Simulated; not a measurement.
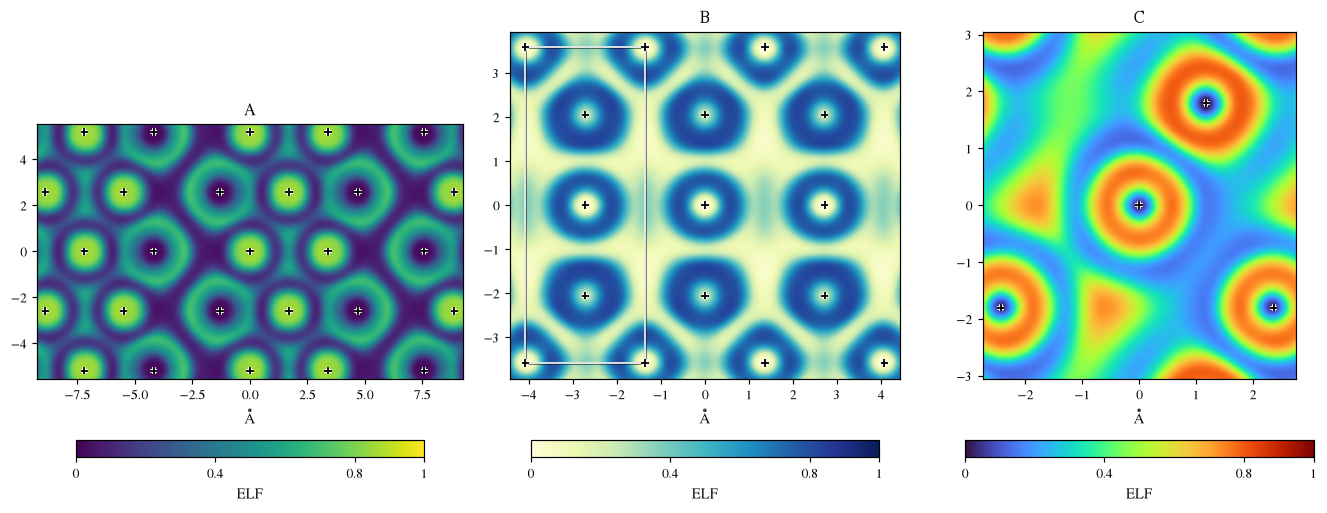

The ELF of 3 systems, each on a plane through atoms (crosses mark nuclei in the plane).

All numbers below come from an electronic-structure code, DFT PBEsol, scalar-relativistic, plane waves, PAW.

System 1: TaO2, the (11̄0) plane of the conventional cell. Space group P4₂/mnm; a point of a scan over the structure, not its minimum; a cell that goes back to a database of computed crystals (as listed there, or changed since), not necessarily the ambient phase; not relaxed (largest force 0.5 eV/Å); PAW files of the earlier set (soft_1).

```xyz
6
Lattice="5.0706 0.0000 0.0000 0.0000 5.0706 0.0000 0.0000 0.0000 2.7158" Properties=species:S:1:pos:R:3 pbc="T T T"
Ta    0.0000    0.0000    1.3579
Ta    2.5353    2.5353    0.0000
O     3.6178    1.4528    1.3579
O     1.4528    3.6178    1.3579
O     1.0825    1.0825    0.0000
O     3.9881    3.9881    0.0000
```

System 2: Hf3Te2, the (11̄0) plane of the conventional cell. Space group I4/mmm; a cell that goes back to a database of computed crystals (as listed there, or changed since), not necessarily the ambient phase; PAW files of the earlier set (soft_1).

```
CELL_PARAMETERS angstrom
3.66309 0.00000 0.00000
0.00000 3.66309 0.00000
0.00000 0.00000 17.78999
ATOMIC_POSITIONS crystal
Hf 0.50000 0.50000 0.40448
Hf 0.00000 0.00000 0.90448
Hf 0.00000 0.00000 0.09552
Hf 0.50000 0.50000 0.59552
Hf 0.50000 0.50000 0.00000
Hf 0.00000 0.00000 0.50000
Te 0.00000 0.00000 0.33083
Te 0.50000 0.50000 0.83083
Te 0.50000 0.50000 0.16917
Te 0.00000 0.00000 0.66917
```

System 3: Nb2N, the (110) plane of the conventional cell. Space group P-3m1; a cell that goes back to a database of computed crystals (as listed there, or changed since), not necessarily the ambient phase; computed without spin polarisation; PAW files of the earlier set (soft_1).

```xyz
3
Lattice="3.1142 0.0000 0.0000 -1.5571 2.6970 0.0000 0.0000 0.0000 4.7993" Properties=species:S:1:pos:R:3 pbc="T T T"
Nb    1.5571    0.8990    1.2184
Nb    0.0000    1.7980    3.5809
N     0.0000    0.0000    2.3996
```

**Which map belongs to which system?**

Panel A is system 2, Hf3Te2: the plane holds Hf and Te. Hf–Te (2.90 Å): the ELF peaks at about 0.65 in the valence shell of Te, 1.2 Å from its nucleus, and is about 0.45 at the midpoint. Panel B is system 1, TaO2: the plane holds Ta and O. Ta–O (2.05 Å): the ELF peaks at about 0.80 in the valence shell of O, 0.6 Å from its nucleus, and drops to about 0.20 between the two atoms; no localised pair shows between them. Panel C is system 3, Nb2N: the plane holds Nb and N. Nb–N (2.15 Å): the ELF peaks at about 0.80 in the valence shell of N, 0.6 Å from its nucleus, and drops to about 0.20 between the two atoms; no shared electron pair shows on this line.

Wall-clock times: PBEsol cell relaxation (3 atoms), 18 s; PBEsol single point (2 runs, 5 to 6 atoms), 13 to 79 s each. They ran on 4 threads of Arm Neoverse V1 or Arm Neoverse V2. Launch command: `dft run input.yaml --threads 4 --pin off --max-ram 8192MiB --backend cpu --events-out ev --progress --plain --runs-dir out`. This isn't a like-for-like benchmark. The hosts were shared, and the program was a development build.
